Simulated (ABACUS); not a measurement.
## A series of single points on Fe

System: Fe (Im-3m, 1 atom in the cell).
Method: Kohn-Sham DFT of a periodic cell, SCAN, SG15 ONCV 1.2 PBE, spin-polarised (ABACUS 3.10.1).

The 7 runs differ only in the geometry, by an even scaling of the cell at fixed fractional positions. The structure derives from an entry of the Crystallography Open Database.

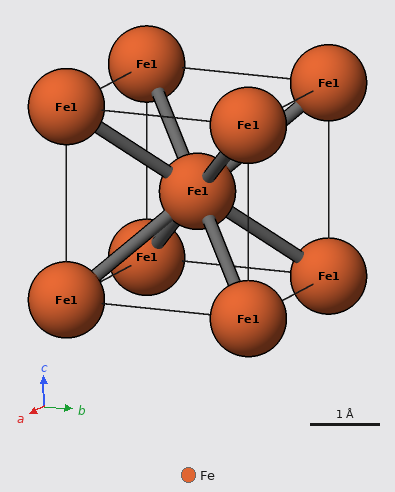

Figure 1. The structure of run 4 (ball-and-stick view of the cell 2 times as large as that of the calculation, set on its symmetry axes, seen slightly off an axis; atoms are numbered from 1 in the order of the input).

### Input file of run 4
```python
"""ABACUS run from a structure file: ASE reads it, the script writes STRU, KPT and INPUT."""
import re
import subprocess
from ase.io import read
from ase.units import Bohr

atoms = read("Fe.cif")
atoms = atoms[(-atoms.numbers).argsort(kind="stable")]  # ABACUS lists atoms element by element
pseudo = {'Fe': 'Fe_ONCV_PBE-1.2.upf'}
orbital = {}
magmoms = [3.0]
kmesh = [8, 8, 8]
params = {
    'suffix': 'Fe',
    'calculation': 'scf',
    'basis_type': 'pw',
    'pseudo_dir': './',
    'symmetry': 1,
    'dft_functional': 'scan',
    'ecutwfc': 104,
    'pseudo_rcut': 10,
    'nspin': 2,
    'nbands': 14,
    'ks_solver': 'dav',
    'smearing_method': 'fd',
    'smearing_sigma': 0.00367493,
    'scf_thr': 1e-08,
    'scf_nmax': 100,
    'mixing_type': 'broyden',
    'mixing_beta': 0.4,
    'cal_force': 1,
    'cal_stress': 1,
    'mixing_tau': 1,
    'kpar': 4,
}

symbols = atoms.get_chemical_symbols()
elements = list(dict.fromkeys(symbols))
lines = ["ATOMIC_SPECIES"] + [f"{e} {atoms.get_masses()[symbols.index(e)]:.4f} {pseudo[e]}" for e in elements]
if orbital:
    lines += ["", "NUMERICAL_ORBITAL"] + [orbital[e] for e in elements]
lines += ["", "LATTICE_CONSTANT", f"{1 / Bohr:.10f}", "", "LATTICE_VECTORS"]
lines += [" ".join(f"{x:.10f}" for x in v) for v in atoms.cell]
lines += ["", "ATOMIC_POSITIONS", "Direct"]
for e in elements:
    lines += ["", e, "0.0", str(symbols.count(e))]
    for i, p in enumerate(atoms.get_scaled_positions(wrap=False)):
        if symbols[i] == e:
            mag = "" if magmoms is None else " mag " + " ".join(str(x) for x in (magmoms[i] if isinstance(magmoms[i], list) else [magmoms[i]]))
            lines.append(" ".join(f"{x:.10f}" for x in p) + " 1 1 1" + mag)
open("STRU", "w").write("\n".join(lines) + "\n")
open("KPT", "w").write("K_POINTS\n0\nGamma\n%d %d %d 0 0 0\n" % tuple(kmesh))
open("INPUT", "w").write("INPUT_PARAMETERS\n" + "".join(f"{k:<20s}{v}\n" for k, v in params.items()))

done = subprocess.run(['mpirun', '-np', '4', 'abacus'])
if done.returncode:
    raise SystemExit(done.returncode)
log = open("OUT.Fe/running_scf.log").read()
print("final energy (eV):", re.findall(r"FINAL_ETOT_IS (\S+)", log))
```

### File Fe.cif of run 4
```
data_Fe
_cell_length_a 2.49934932
_cell_length_b 2.49934932
_cell_length_c 2.49934932
_cell_angle_alpha 109.47122063
_cell_angle_beta 109.47122063
_cell_angle_gamma 109.47122063
_space_group_name_H-M_alt 'P1'
_space_group_name_Hall 'P 1'
_space_group_IT_number 1
loop_
_space_group_symop_operation_xyz
'x,y,z'
loop_
_atom_site_label
_atom_site_type_symbol
_atom_site_symmetry_multiplicity
_atom_site_Wyckoff_symbol
_atom_site_fract_x
_atom_site_fract_y
_atom_site_fract_z
_atom_site_occupancy
Fe1 Fe 1 a 0.0000000000 0.0000000000 0.0000000000 1
```

### File INPUT of run 4
```
INPUT_PARAMETERS
suffix              Fe
calculation         scf
basis_type          pw
pseudo_dir          ./
symmetry            1
dft_functional      scan
ecutwfc             104
pseudo_rcut         10
nspin               2
nbands              14
ks_solver           dav
smearing_method     fd
smearing_sigma      0.00367493
scf_thr             1e-08
scf_nmax            100
mixing_type         broyden
mixing_beta         0.4
cal_force           1
cal_stress          1
mixing_tau          1
kpar                4
```

### File STRU of run 4
```
ATOMIC_SPECIES
Fe 55.8450 Fe_ONCV_PBE-1.2.upf

LATTICE_CONSTANT
1.8897261258

LATTICE_VECTORS
2.4993493200 0.0000000000 0.0000000000
-0.8331164398 2.3564091370 0.0000000000
-0.8331164398 -1.1782045681 2.0407101746

ATOMIC_POSITIONS
Direct

Fe
0.0
1
0.0000000000 0.0000000000 0.0000000000 1 1 1 mag 3.0
```

### File KPT of run 4
```
K_POINTS
0
Gamma
8 8 8 0 0 0
```

Command:
```bash
OMP_NUM_THREADS=1 python run_abacus.py > log
```

Run 2 has the same physical settings and fractional positions; its lattice vectors (Å) are:
```
   2.465570    0.000000    0.000000
  -0.821857    2.324562    0.000000
  -0.821857   -1.162281    2.013130
```

### Results, with one run withheld

| run | volume per atom (Å³) | free energy per atom, from the lowest run given (meV) | pressure (GPa) |
| --- | --- | --- | --- |
| 1 | 11.298 | 25.16 | 12.97 |
| 2 | 11.538 | ? | ? |
| 3 | 11.778 | 1.36 | 2.97 |
| 4 | 12.019 | 0.00 | −1.33 |
| 5 | 12.259 | 4.78 | −5.19 |
| 6 | 12.499 | 15.01 | −8.61 |
| 7 | 12.740 | 30.10 | −11.62 |

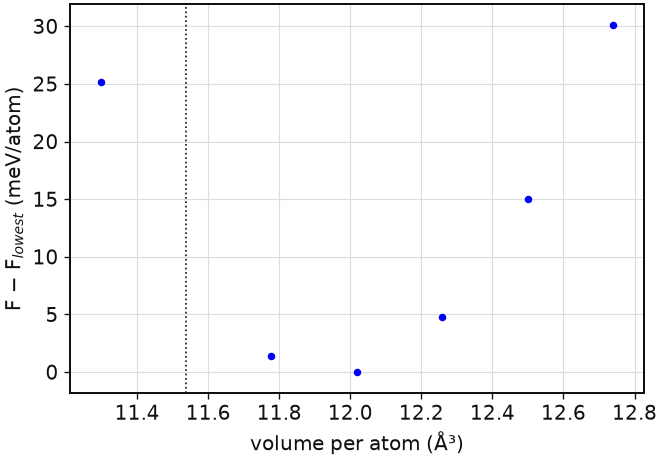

Figure 2. Free energy per atom of the runs given; the dotted line marks run 2.

Fit the runs given and predict run 2.

A cubic polynomial in V^(−2/3) (the Birch–Murnaghan form), fitted to the 6 runs given, misses them by at most 0.02 meV per atom. With x = V^(−2/3) − 0.18991 Å⁻², it reads F = 0.72912 − 1368.4 x + 4.742e+05 x² + 6.8789e+05 x³ (meV per atom). At run 2 it gives 9.46 meV per atom, and the run itself gives 9.53. The slope of the fit gives a pressure −dF/dV of 7.86 GPa there, and the run prints 7.68 GPa. The two needn't agree exactly: the fit is approximate, and the printed stress carries an error of its own. The fit has its minimum at 11.947 Å³ per atom, where V d²F/dV² gives 208 GPa: the bulk modulus at this level, since symmetry fixes the shape and the positions.

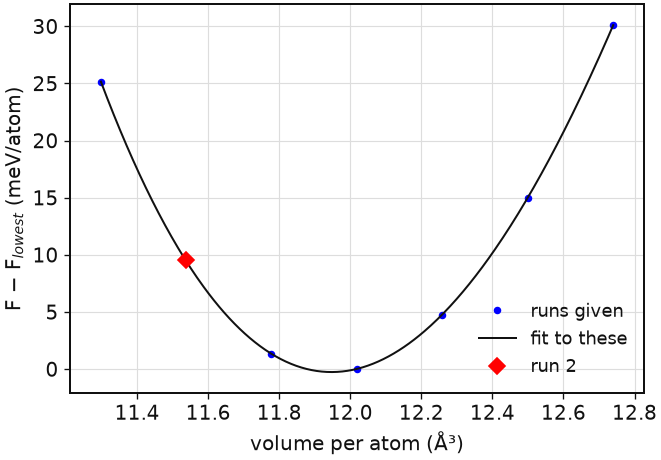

Figure 3. The fit and the withheld run.

### Some lines of the output (run 2)
```
[...]
 E_Fermi        1.3927429360         18.9492397790
 E_Fermi        1.3968941023         19.0057192935
 E_Fermi        1.3958687796         18.9917690632
 E_Fermi        1.3936196548         18.9611681499
 E_Fermi        1.3938054034         18.9636953896
 E_Fermi        1.3937829139         18.9633894043
 E_Fermi        1.3936067842         18.9609930364
 E_Fermi        1.3934219497         18.9584782339
 E_KS(sigma->0) -236.6629508460      -3219.9646369991
 E_Fermi        1.3934284841         18.9585671389
 final etot is -3219.9687283 eV
 EFERMI = 18.958567139 eV
 TOTAL-PRESSURE: 76.809756 KBAR
 !FINAL_ETOT_IS -3219.9687283433986522 eV
```

Timing: 7 timed runs behind this (SCAN equation of state) took 16 to 19 s of wall time each (median 17 s), on 4 MPI ranks of Intel Xeon Platinum 8488C (Sapphire Rapids). The hosts were shared with other jobs.
